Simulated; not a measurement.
Start from this file.

```
CELL_PARAMETERS angstrom
3.27246 0.00000 0.00000
0.00000 3.27246 0.00000
0.00000 0.00000 3.27246
ATOMIC_POSITIONS crystal
Nb 0.00000 0.00000 0.00000
Nb 0.50000 0.50000 0.50000
```

### What does this file describe?

The element is niobium. The space group is Im-3m (No. 229); the lattice is body-centred cubic. The prototype is body-centred cubic (W type). The cell holds two atoms. About every Nb there are eight Nb in a cubic arrangement at 2.83 Å. Some metal-metal contacts may not be counted. The bonds build a three-dimensional framework.

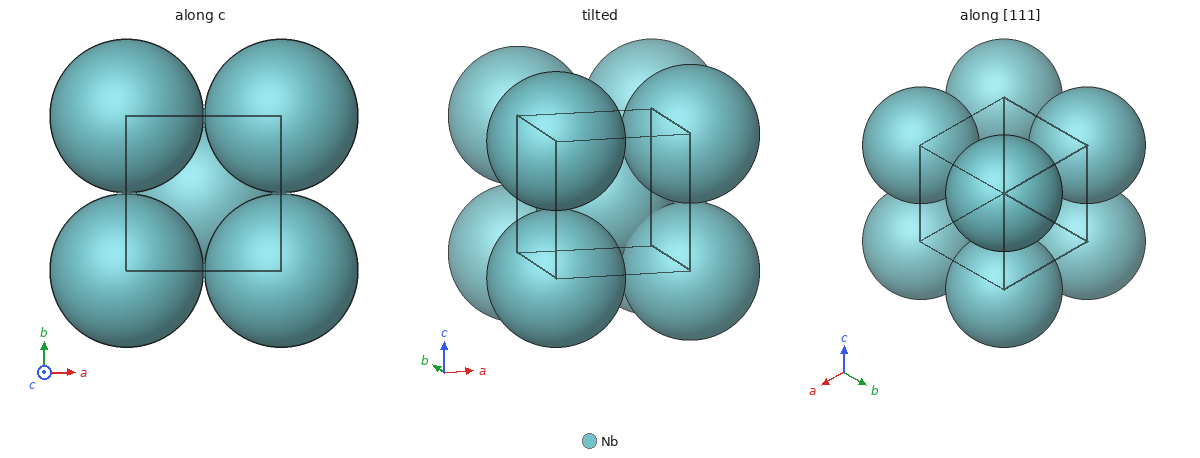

Figure: space-filling view along the c axis, slightly off an axis and along [111]. The frame is the conventional unit cell; atoms at its boundary are shown with their periodic copies.

The cell started as a structure listed in the Materials Project, with elements exchanged, so it need not be a known form of the compound. A relaxation with the program, DFT PBEsol, scalar-relativistic, plane waves, PAW gave the geometry drawn.

Timing: the PBEsol cell relaxation behind this took 9.4 s of wall time on one thread of Arm Neoverse V1, with a peak memory of 0.31 GiB. Command: `dft run input.yaml --threads 1 --pin off --max-ram 2560MiB --backend cpu --events-out ev --progress --plain --runs-dir out`. The host was shared with other jobs. The program was a development build.
